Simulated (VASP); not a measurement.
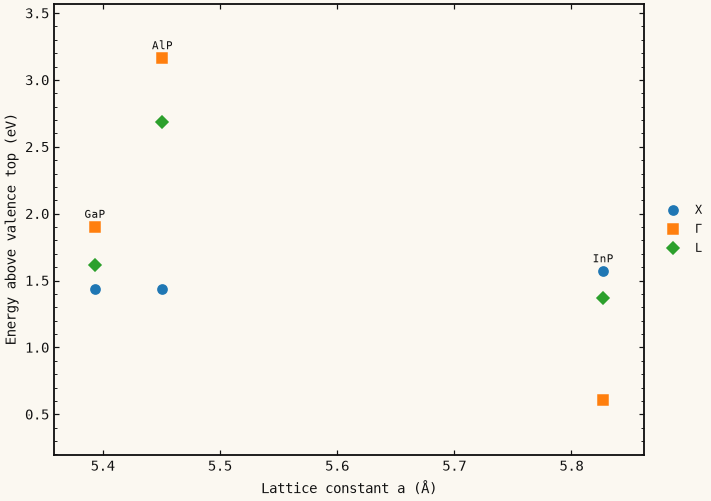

Lowest conduction level at each named k point, counted from the valence-band top at Γ, for three zincblende crystals against the lattice constant, each in its database cell. All by VASP with LDA, without spin-orbit coupling, no moments; potentials: VASP PAW LDA potentials, release 64 (Ga_d, P) (GaP); VASP PAW LDA potentials, release 64 (P, Al) (AlP); VASP PAW LDA potentials, release 64 (In_d, P) (InP).

> How does the value at Γ change from Al to In?

AlP 3.16, GaP 1.90 and InP 0.60 eV: it falls at each step to the heavier element.

> With the valence top at Γ, which of these have their lowest conduction level there too?

InP (direct among these points); GaP has it at X and AlP has it at X.

```csv
compound,a (Å),k mesh,X (eV),Γ (eV),L (eV),smallest gap found (eV)
GaP,5.393,14×14×14,1.43,1.90,1.61,1.39
AlP,5.451,12×12×12,1.43,3.16,2.69,1.43
InP,5.827,10×10×10,1.57,0.60,1.37,0.60
```

LDA, GGA and most meta-GGA functionals understate gaps. GaP and InP: the cell was derived from a database entry in an earlier step, so it needn't be the measured one. GaP: measured GaP has its conduction bottom near X; the order of its valleys hangs on the functional and the volume. InP: spin-orbit coupling is left out, which matters for In. The cells aren't all at rest for this functional, so they lie at different pressures. In GaP the smallest gap lies off the points plotted.

Cost: 3 timed runs behind this (inputs of 2 atoms) needed 14 s to 6.5 min of wall time each, on one MPI rank of various Intel Xeon processors. For example: LDA single point, 14 s. Launch command: `mpirun -np 1 vasp_std > vasp.out`. The hosts were shared with other jobs, which can slow a run.
